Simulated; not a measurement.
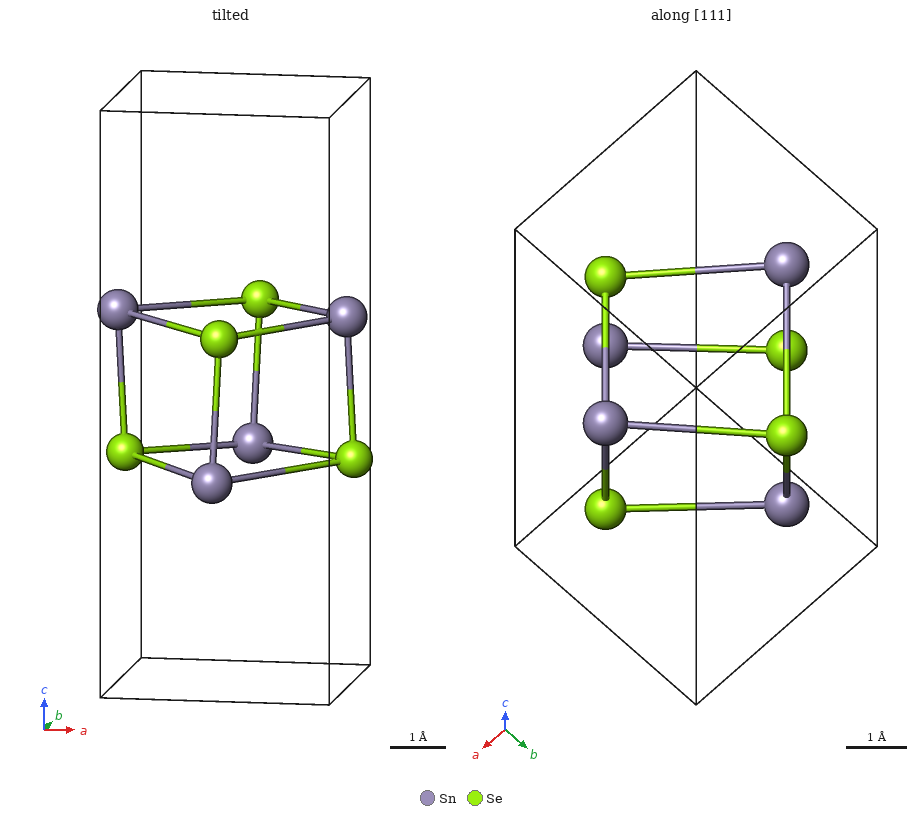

We look at a ball-and-stick model of the crystal slightly off an axis and along [111]. Lines trace the edges of the simulation cell.

The compound is SnSe. One cell contains 2 Sn, 2 Se, 4 atoms in all. Sn sits among five Se in a distorted square pyramidal arrangement at about 2.7 to 3.2 Å. About every Se there are five Sn in a distorted square pyramidal arrangement at about 2.7 to 3.2 Å. The contacts within bonding distance build SnSe layers parallel to (001).

It goes back to a structure listed in the Materials Project. The cell was then strained or its atoms displaced on purpose. It went into a calculation with the program.

The r2SCAN single point behind this took 15 s of wall time on 2 threads of Intel Xeon 6975P-C (Granite Rapids). Shared host; development build.
